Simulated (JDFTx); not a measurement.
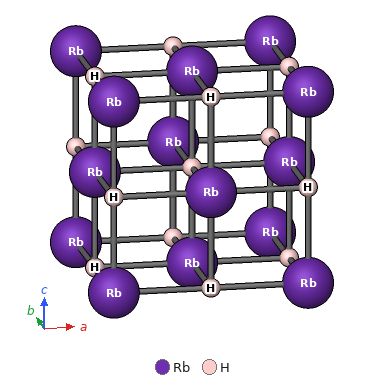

System: RbH, space group Fm-3m (No. 225). The picture shows the conventional cell.

Structure:
```
CELL_PARAMETERS angstrom
0.00000 3.01850 3.01850
3.01850 0.00000 3.01850
3.01850 3.01850 0.00000
ATOMIC_POSITIONS crystal
Rb 0.00000 0.00000 0.00000
H 0.50000 0.50000 0.50000
```

Computed with JDFTx 1.7.0 (patched build): plane-wave DFT, no spin polarisation; energies at scaled volumes of the given cell, shape and fractions fixed, counted from the fit's minimum, third-order Birch-Murnaghan fit. Level: PBEsol.

- k mesh: 8×8×8
- occupations: Fermi–Dirac
- smearing width: 0.05 eV
- potentials: PseudoDojo SR PBEsol 0.4.1 standard
- wave cutoff: 979.6 eV
- density cutoff: 7837 eV

Describe the result: the energy against volume. The volume takes the values 25.85, 26.40, 26.95, 27.50, 28.05, 28.60, 29.15 Å³/atom.

A third-order Birch–Murnaghan fit gives V0 = 26.02 Å³/atom, B0 = 12.4 GPa and B′ = 3.9. The energy rises from 0.04 meV/atom at volume 25.85 Å³/atom to 12.14 meV/atom at 29.15 Å³/atom.

| volume (Å³/atom) | energy (meV/atom) |
| --- | --- |
| 25.85 | 0.04 |
| 26.40 | 0.21 |
| 26.95 | 1.22 |
| 27.50 | 2.99 |
| 28.05 | 5.44 |
| 28.60 | 8.51 |
| 29.15 | 12.14 |

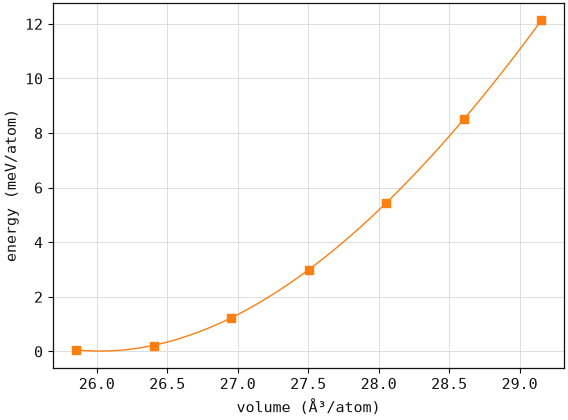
